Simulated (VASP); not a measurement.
System: O.

Input file:

```
SYSTEM = O
  ALGO = Normal
  EDIFF = 1E-6
  ENCUT = 520
  GGA = PS
  ISIF = 2
  ISMEAR = -1
  LASPH = .True.
  LCHARG = .True.
  LELF = .True.
  LREAL = .False.
  LVHAR = .True.
  LWAVE = .False.
  NBANDS = 9
  NELM = 100
  PREC = Accurate
  SIGMA = 0.1
```

Launched as:

```sh
cat potpaw_PBE.64/O/POTCAR > POTCAR
mpirun -np 1 vasp_std > vasp.out
```

Below, planes, directions and counts refer to the conventional cell (a = 1.76 Å, b = 1.76 Å, c = 3.59 Å, α = 90.00°, β = 90.00°, γ = 90.00°).

Space group P4/mmm; a cell that goes back to a database of computed crystals (as listed there, or changed since), not necessarily the ambient phase.

The calculation used VASP, Kohn-Sham DFT of a periodic cell, PBEsol, VASP PAW PBE potentials, recommended.

What will maps of the valence pseudo-density and electron localisation function show?

Answer. O–O (1.76 Å): ρ is about 0.82 e/Å³ halfway; the ELF peaks at about 0.75 in the valence shell of O, 0.5 Å from its nucleus, and drops to about 0.35 between the two atoms.

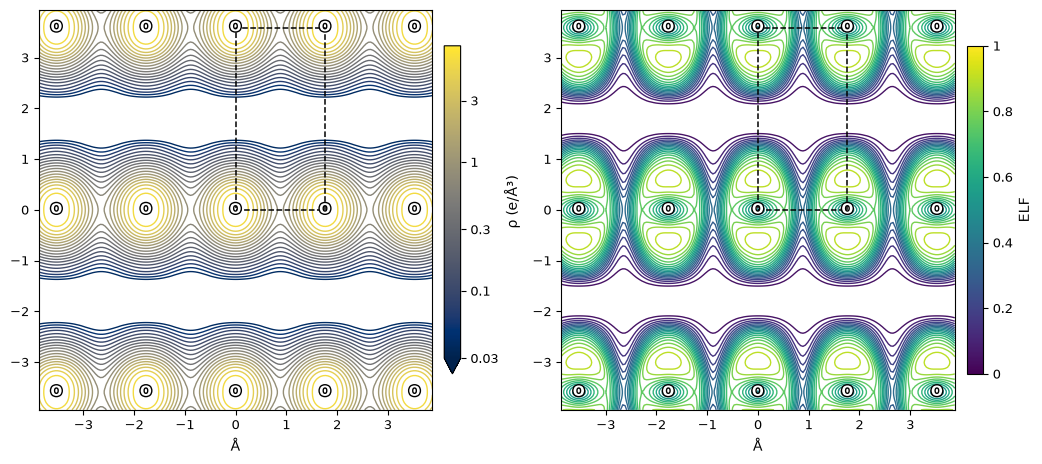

Computed valence pseudo-density and electron localisation function on the (010) plane of the conventional cell, in this order. 

Core electrons are frozen (PAW), and the valence fields are smoothed inside the atomic spheres.

Cost: the PBEsol single point behind this took 19 s on one MPI rank of Intel Xeon Platinum 8375C (Ice Lake). The host was shared with other jobs, which can slow a run.
